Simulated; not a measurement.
System: Ge₂Mo, space group I4/mmm (No. 139).

The given structure:
```xyz
6
Lattice="3.3366 0.0000 0.0000 0.0000 3.3366 0.0000 0.0000 0.0000 8.2872" Properties=species:S:1:pos:R:3 pbc="T T T"
Ge    1.6683    1.6683    1.3399
Ge    0.0000    0.0000    2.8037
Ge    0.0000    0.0000    5.4835
Ge    1.6683    1.6683    6.9473
Mo    0.0000    0.0000    0.0000
Mo    1.6683    1.6683    4.1436
```

Method: energy, stress and cell of a relaxed crystal along a series of strains, atoms and what the cell freedom names relaxed within the symmetry; stress is positive in compression; plane waves with PAW datasets, Γ-centred k mesh; energies extrapolated to zero smearing. Level: PBE, no spin polarisation.

- wave cutoff: 420 eV
- k mesh: 10×10×4
- occupations: Gaussian
- smearing width: 0.1 eV
- strain kind: isotropic
- cell freedom: cell held, all vectors scaled

Predict the energy change and stress zz against strain. The strain takes the values −4.5, −3.0, −1.5, 0.0, 1.5, 3.0, 4.5 %.

The energy rises on both sides of the starting structure, which is therefore the lowest of these points. The energy change is 167 meV/atom at strain −4.5 % and 119 meV/atom at 4.5 %; the lowest computed point is at strain 0.0 % (0 meV/atom), and no other minimum shows. The stress zz falls from 31.70 GPa at strain −4.5 % to −14.86 GPa at 4.5 %, and changes sign near 0.0 %. The solid is metallic at every point.

| strain (%) | energy change (meV/atom) | stress zz (GPa) |
| --- | --- | --- |
| −4.5 | 167 | 31.70 |
| −3.0 | 70 | 18.70 |
| −1.5 | 17 | 8.31 |
| 0.0 | 0 | 0.13 |
| 1.5 | 15 | −6.33 |
| 3.0 | 56 | −11.23 |
| 4.5 | 119 | −14.86 |

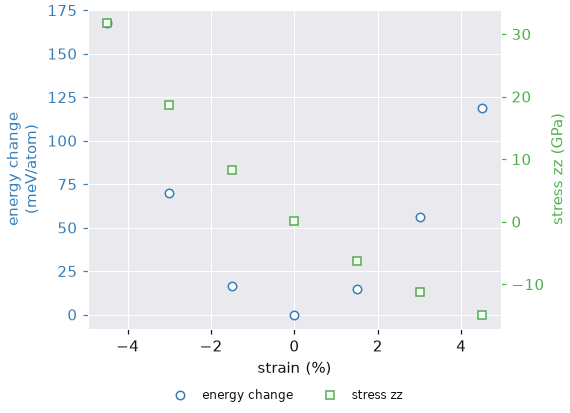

Limits of the calculation: given cell holds a small stress on this mesh.

Wall-clock times with 6 atoms in the input: PBE single point, 25 s; PBE relaxation (6 runs), 71 s to 2.1 min each. They ran on one thread (processor not recorded). This isn't a like-for-like benchmark. The program was a development build.
